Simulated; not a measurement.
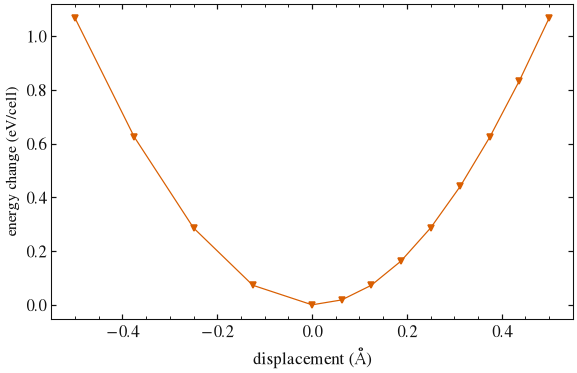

The figure shows the energy change against displacement.

Calculation: all atoms of one element of a crystal moved along a line, all else fixed, by plane-wave density functional theory with PAW datasets, free energies less that of the undisturbed cell, pressure positive in compression; scalar-relativistic. Level: r2SCAN, no spin polarisation.

Question: For which of these solids was it computed?
A. TiH₂, I4/mmm (No. 139), 7.3 Å³/atom, moved element Ti, direction [0.0, 0.0, 1.0]
B. CsHgCl₃, Pm-3m (No. 221), 32.2 Å³/atom, moved element Cs, direction [0.70711, -0.70711, 0.0]
C. CsCl, Pm-3m (No. 221), 35.0 Å³/atom, moved element Cl, direction [0.57735, 0.57735, 0.57735]

Answer: A, TiH₂: energy change from 0.00 eV/cell to 1.07 eV/cell. The others give: CsCl, energy change from 0.0000 eV/cell to 0.1603 eV/cell; CsHgCl₃, energy change from 0.0000 eV/cell to 0.0859 eV/cell.

For CsCl, limits of the calculation: reference crystal is not relaxed.

For CsHgCl₃, limits of the calculation: reference crystal is not relaxed.

For TiH₂, limits of the calculation: reference crystal is not relaxed.

Timing: 20 of the runs behind this (r2SCAN single point; inputs of 2 to 5 atoms) took 4 s to 2.8 min of wall time each (median 25 s), on one thread of Arm Neoverse V1 or Arm Neoverse V2. The hosts were shared, so the times are rough. The program was a development build.
